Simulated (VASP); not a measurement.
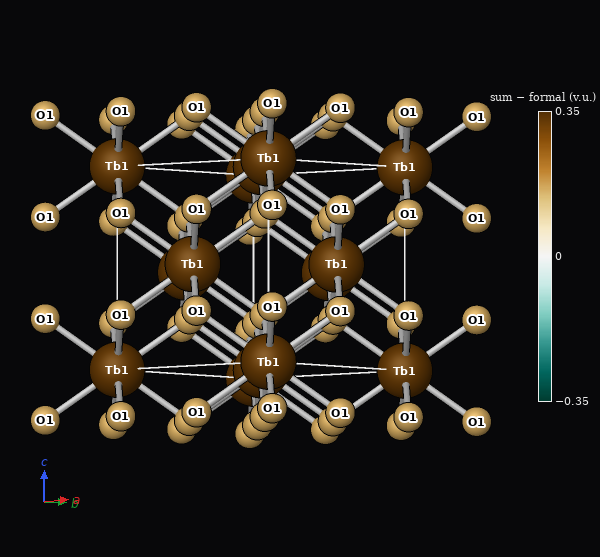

Atoms of TbO₂ (Fm-3m) coloured by their computed bond-valence sum less the size of their formal valence (view from a free direction).

Bond valence s = exp((R0 − d)/b), R0 fitted to published crystal structures with b = 0.37 Å; R0 in Å: Tb4+–O 2.029.

Origin of the cell: an entry of the Crystallography Open Database, as set up for an electronic-structure calculation.

```xyz
12
Lattice="5.2200 0.0000 0.0000 0.0000 5.2200 0.0000 0.0000 0.0000 5.2200" Properties=species:S:1:pos:R:3 pbc="T T T"
Tb    0.0000    0.0000    0.0000
O     1.3050    1.3050    3.9150
O     1.3050    3.9150    3.9150
Tb    0.0000    2.6100    2.6100
O     1.3050    3.9150    1.3050
O     1.3050    1.3050    1.3050
Tb    2.6100    0.0000    2.6100
O     3.9150    1.3050    1.3050
O     3.9150    3.9150    1.3050
Tb    2.6100    2.6100    0.0000
O     3.9150    3.9150    3.9150
O     3.9150    1.3050    3.9150
```

Site labels: Tb1 at 0.000, 0.000, 0.000; O1 at 0.250, 0.250, 0.750.

Question: Which site departs most from its formal valence?

Answer: Tb1, whose sum is 4.33 against 4: it is overbonded, its bonds being short for the ion.

Question: Give the sums of all sites.

Answer:
```json
{"site": "Tb1", "x, y, z": "0.000, 0.000, 0.000", "formal valence": "+4", "bond-valence sum": "4.33", "difference": "0.33"}
{"site": "O1", "x, y, z": "0.250, 0.250, 0.750", "formal valence": "−2", "bond-valence sum": "2.16", "difference": "0.16"}
```

Question: Is the structure strained by this measure?

Answer: The global instability index (root mean square of the differences over all atoms) is 0.23 v.u.: above 0.2, which by the usual rule of thumb marks a strained structure. The cell was not relaxed for this table, and a volume that is off by a few per cent shifts all sums together.

Cost: the PBE single point behind this (3 atoms in its input) took 3.8 min (wall time) on one MPI rank of Intel Xeon 6975P-C (Granite Rapids). The command was `mpirun -np 1 vasp_std > vasp.out`. The host was shared, so the time is rough.
